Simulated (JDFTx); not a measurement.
# Zn (P6_3/mmc) in JDFTx: reference runs

How does Zn come out in PBEsol? The cell is run as given and disturbed.

Everything below comes from runs of JDFTx 1.7.0 (patched build). Logs are shortened: lines on timing, memory, paths and dates and some standing lists are left out, and cuts for length are marked. The log counts tension as positive stress, the text compression.

## Step 1: The structure

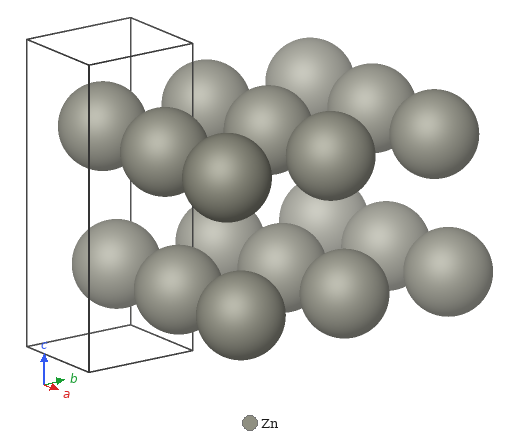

The structure, seen slightly off an axis (zinc grey).

## Step 2: Single point, PBEsol

The input, Zn.in:

```
lattice \
    5.0455687528    -2.5227843764     0.0000000000 \
    0.0000000000     4.3695907164     0.0000000000 \
    0.0000000000     0.0000000000     9.3843799349
coords-type Lattice
ion Zn     0.6666666667     0.3333333333     0.7500000000 1
ion Zn     0.3333333333     0.6666666667     0.2500000000 1

ion-species pseudo/Zn.upf
elec-cutoff 42 336
elec-ex-corr gga-PBEsol
kpoint-folding 11 11 6
elec-smearing Fermi 0.0018374661
elec-n-bands 27
electronic-SCF nIterations 100 energyDiffThreshold 1e-09
electronic-minimize nIterations 30 energyDiffThreshold 1e-7
converge-empty-states yes
forces-output-coords Cartesian

dump-name run.$VAR
dump End Ecomponents EigStats BandEigs Kpoints Forces Stress ElecDensity Dtot KEdensity
```

Potentials or basis: PseudoDojo-SR-PBEsol-0.4.1-standard with smoothed tails.

Launch:

```console
> jdftx -c 1 -i Zn.in -o Zn.out
```

What it wrote:

```text
*************** JDFTx 1.7.0 (patched build) ***************

Input parsed successfully to the following command list (including defaults):
[... the input with its defaults ...]

---------- Setting up symmetries ----------

Found 24 point-group symmetries of the bravais lattice
Found 24 space-group symmetries with basis
Applied RMS atom displacement 2.91306e-10 bohrs to make symmetries exact.

---------- Initializing the Grid ----------
R =
[      5.04557     -2.52278            0  ]
[            0      4.36959            0  ]
[            0            0      9.38438  ]
unit cell volume = 206.898
G =
[    1.24529   0.718967         -0  ]
[          0    1.43793          0  ]
[          0         -0   0.669537  ]
Minimum fftbox size, Smin = [  44  44  80  ]
Chosen fftbox size, S = [  48  48  80  ]

---------- Initializing tighter grid for wavefunction operations ----------
R =
[      5.04557     -2.52278            0  ]
[            0      4.36959            0  ]
[            0            0      9.38438  ]
unit cell volume = 206.898
G =
[    1.24529   0.718967         -0  ]
[          0    1.43793          0  ]
[          0         -0   0.669537  ]
Minimum fftbox size, Smin = [  32  32  56  ]
Chosen fftbox size, S = [  32  32  56  ]

---------- Exchange Correlation functional ----------
Initalized PBEsol GGA exchange.
Initalized PBEsol GGA correlation.

---------- Setting up pseudopotentials ----------
Width of ionic core gaussian charges (only for fluid interactions / plotting) set to 0

Reading pseudopotential file 'pseudo/Zn.upf':
  'Zn' pseudopotential, 'PBESOL' functional
  Generated using ONCVPSP code by D. R. Hamann
  20 valence electrons, 4 orbitals, 6 projectors, 1001 radial grid points, with lMax = 2
    3S    l: 0   occupation:  2.0   eigenvalue: -4.737836
    3P    l: 1   occupation:  6.0   eigenvalue: -3.059602
    3D    l: 2   occupation: 10.0   eigenvalue: -0.373698
    4S    l: 0   occupation:  2.0   eigenvalue: -0.220431
  Core radius for overlap checks: 1.79 bohrs.

Initialized 1 species with 2 total atoms.

Folded 1 k-points by 11x11x6 to 726 k-points.

---------- Setting up k-points, bands, fillings ----------
Reduced to 64 k-points under symmetry.
Computing the number of bands and number of electrons
Calculating initial fillings.
nElectrons:  40.000000   nBands: 27   nStates: 64

----- Setting up reduced wavefunction bases (one per k-point) -----
average nbasis = 2689.632 , ideal nbasis = 2689.827

---------- Setting up ewald sum ----------
Optimum gaussian width for ewald sums = 2.102119 bohr.
Real space sum over 1521 unit cells with max indices [  6  6  4  ]
Reciprocal space sum over 2057 terms with max indices [  5  5  8  ]

---------- Allocating electronic variables ----------
Initializing wave functions:  linear combination of atomic orbitals
Note: number of bands (27) exceeds available atomic orbitals (20)
Zn pseudo-atom occupations:   s ( 2 2 )  p ( 6 )  d ( 10 )
	FillingsUpdate:  mu: +0.557551648  nElectrons: 40.000000
LCAOMinimize: Iter:   0  F: -412.8974585775798687  |grad|_K:  5.988e-04  alpha:  1.000e+00
	FillingsUpdate:  mu: +0.561940547  nElectrons: 40.000000
LCAOMinimize: Iter:   1  F: -412.9022516964374176  |grad|_K:  8.635e-06  alpha:  6.206e-01  linmin:  1.201e-01  cgtest: -7.877e-01
	FillingsUpdate:  mu: +0.561938568  nElectrons: 40.000000
LCAOMinimize: Iter:   2  F: -412.9022524831260625  |grad|_K:  6.145e-06  alpha:  1.025e+00  linmin:  3.644e-05  cgtest:  7.353e-01
LCAOMinimize: Encountered beta<0, resetting CG.
	FillingsUpdate:  mu: +0.561890572  nElectrons: 40.000000
LCAOMinimize: Iter:   3  F: -412.9022530425039008  |grad|_K:  1.442e-07  alpha:  6.344e-01  linmin: -1.475e-03  cgtest:  7.077e-03
LCAOMinimize: Converged (|Delta F|<1.000000e-06 for 2 iters).

-------- Electronic minimization -----------
Will mix electronic density at each iteration.
	FillingsUpdate:  mu: +0.561890572  nElectrons: 40.000000
	FillingsUpdate:  mu: +0.532420244  nElectrons: 40.000000
SCF: Cycle:  0   F: -412.971020994325386   dF: -6.877e-02   |Residual|: 2.987e-02   |deigs|: 4.669e-02
	FillingsUpdate:  mu: +0.532772450  nElectrons: 40.000000
SCF: Cycle:  1   F: -412.971534935950672   dF: -5.139e-04   |Residual|: 1.330e-02   |deigs|: 4.644e-03
	FillingsUpdate:  mu: +0.533039199  nElectrons: 40.000000
SCF: Cycle:  2   F: -412.971565814423002   dF: -3.088e-05   |Residual|: 3.813e-03   |deigs|: 1.658e-03
	FillingsUpdate:  mu: +0.532859730  nElectrons: 40.000000
SCF: Cycle:  3   F: -412.971567883719672   dF: -2.069e-06   |Residual|: 2.850e-03   |deigs|: 1.321e-03
	FillingsUpdate:  mu: +0.532990305  nElectrons: 40.000000
SCF: Cycle:  4   F: -412.971571793119210   dF: -3.909e-06   |Residual|: 6.261e-04   |deigs|: 8.074e-04
	FillingsUpdate:  mu: +0.532978384  nElectrons: 40.000000
SCF: Cycle:  5   F: -412.971571990051984   dF: -1.969e-07   |Residual|: 1.866e-04   |deigs|: 1.410e-04
	FillingsUpdate:  mu: +0.532973704  nElectrons: 40.000000
SCF: Cycle:  6   F: -412.971572009635338   dF: -1.958e-08   |Residual|: 2.456e-05   |deigs|: 7.164e-05
	FillingsUpdate:  mu: +0.532973590  nElectrons: 40.000000
SCF: Cycle:  7   F: -412.971572011952787   dF: -2.317e-09   |Residual|: 3.341e-05   |deigs|: 5.659e-05
	FillingsUpdate:  mu: +0.532974812  nElectrons: 40.000000
SCF: Cycle:  8   F: -412.971572013241484   dF: -1.289e-09   |Residual|: 2.914e-06   |deigs|: 5.936e-05
	FillingsUpdate:  mu: +0.532974834  nElectrons: 40.000000
SCF: Cycle:  9   F: -412.971572013467323   dF: -2.258e-10   |Residual|: 2.486e-06   |deigs|: 5.788e-05
	FillingsUpdate:  mu: +0.532974641  nElectrons: 40.000000
SCF: Cycle: 10   F: -412.971572013528942   dF: -6.162e-11   |Residual|: 6.767e-07   |deigs|: 6.033e-05
SCF: Converged (|Delta E|<1.000000e-09 for 2 iters).

Setting wave functions to eigenvectors of Hamiltonian
Converging empty states (this may take a while): |deigs|: 9.868e-04

# Stress tensor in Cartesian coordinates [Eh/a0^3]:
[  0.000197604            0            0  ]
[            0  0.000197604            0  ]
[            0            0  0.000194514  ]

# Ionic positions in lattice coordinates:
ion Zn   0.666666666666667   0.333333333333333   0.750000000000000 1
ion Zn   0.333333333333333   0.666666666666667   0.250000000000000 1

# Forces in Cartesian coordinates:
force Zn  -0.000000000000000  -0.000000000000000   0.000000000000000 1
force Zn  -0.000000000000000  -0.000000000000000   0.000000000000000 1

# Energy components:
   Eewald =     -245.4341886282418557
       EH =      139.6022042522164384
     Eloc =     -355.9897965342822772
      Enl =      -95.8002692498394310
      Exc =      -44.4588270241958341
 Exc_core =        4.8597073723012034
       KE =      184.2497697458179857
-------------------------------------
     Etot =     -412.9714000662237368
       TS =        0.0001719473051831
-------------------------------------
        F =     -412.9715720135289416

IonicMinimize: Iter:   0  F: -412.971572013528942  |grad|_K:       -nan
IonicMinimize: None of the convergence criteria satisfied after 0 iterations.

#--- Lowdin population analysis ---
# oxidation-state Zn +0.560 +0.560

Dumping 'run.eigStats' ...
	eMin: -4.099847 at state 0 ( [ +0.000000 +0.000000 +0.000000 ] spin 0 )
	HOMO: +0.532933 at state 62 ( [ +0.272727 +0.363636 +0.333333 ] spin 0 )
	mu  : +0.532975
	LUMO: +0.534749 at state 9 ( [ +0.000000 +0.181818 +0.166667 ] spin 0 )
	eMax: +1.263721 at state 27 ( [ +0.090909 +0.090909 +0.500000 ] spin 0 )
	HOMO-LUMO gap: +0.001817
	Optical gap  : +0.038692 at state 44 ( [ +0.181818 +0.181818 +0.000000 ] spin 0 )
Done!
```

It took 49 s on 1 thread of AMD EPYC 9R45 (Zen 5), shared host; peak memory 0.23 GiB.

Results:

| Item | Value |
| --- | --- |
| Free energy | -11237.5290 eV |
| Pressure | -5.8 GPa |
| Band gap on the k mesh | none (metal or under the smearing width) |

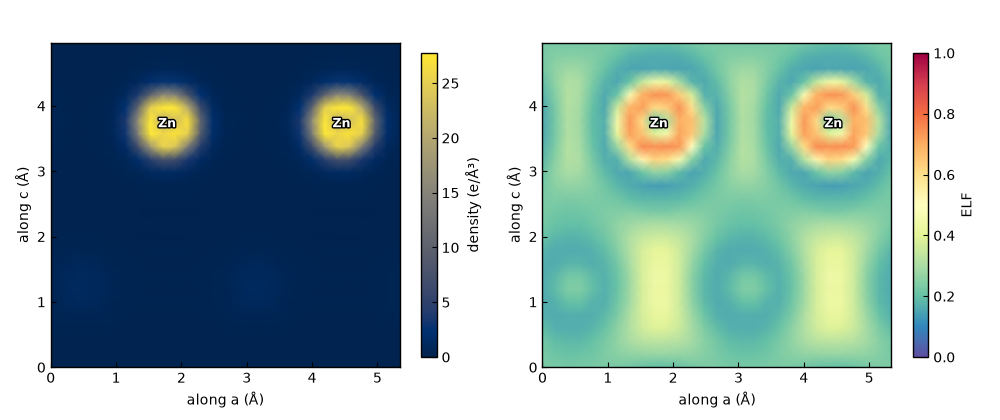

Density (left) and ELF (right) in the ac plane at y = 0.333 (fractional), which holds Zn. Only atoms in the plane are labelled. Both are smooth PAW fields of the valence electrons: close to the nuclei they are not physical.

## Step 3: Single point, PBEsol (atoms moved at random, drawn with an rms of 0.05 Å)

Zn.in: that of step 2 with these lines changed.

```diff
@@ -5,4 +5,4 @@
 coords-type Lattice
-ion Zn     0.6666666667     0.3333333333     0.7500000000 1
-ion Zn     0.3333333333     0.6666666667     0.2500000000 1
+ion Zn     0.6654170000     0.3197430000     0.7489310000 1
+ion Zn     0.3225700000     0.6801310000     0.2510750000 1
```

Potentials or basis: PseudoDojo-SR-PBEsol-0.4.1-standard with smoothed tails.

Launch:

```console
> jdftx -c 1 -i Zn.in -o Zn.out
```

It took 4.2 min on 1 thread of AMD EPYC 9R45 (Zen 5), shared host; peak memory 1 GiB.

It converged, with:

```yaml
Free_energy: -11237.5270 eV
Pressure: -5.7 GPa
Largest_force: 0.045 eV/Å
Band_gap_on_the_k_mesh: none (metal or under the smearing width)
```

Forces on the atoms (eV/Å):
```
Zn  -0.026  0.030  0.020
Zn   0.026 -0.030 -0.020
```

Stress tensor (GPa, compression positive):
```
-5.70 -0.08 -0.01
-0.08 -5.86  0.01
-0.01  0.01 -5.64
```

Levels at points of the mesh, in eV from the Fermi level:
```tsv
k point	band 17	band 18	band 19	band 20	band 21	band 22	band 23	band 24
(0.00, 0.00, 0.00)	-7.02	-6.86	-6.82	-3.49	-2.91	13.53	17.09	17.26
(0.00, 0.00, 0.50)	-6.93	-6.93	-6.93	-6.92	4.60	4.68	18.65	18.65
```

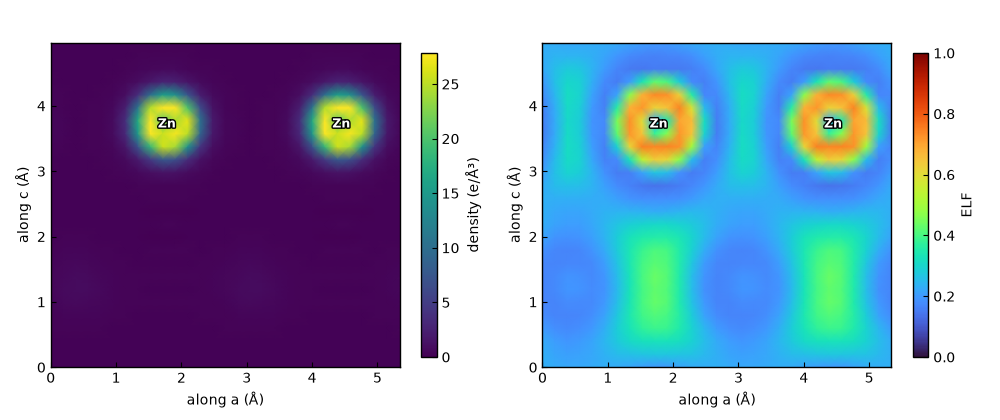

Density (left) and ELF (right) in the ac plane at y = 0.320 (fractional), which holds Zn. Only atoms in the plane are labelled. Both are smooth PAW fields of the valence electrons: close to the nuclei they are not physical.
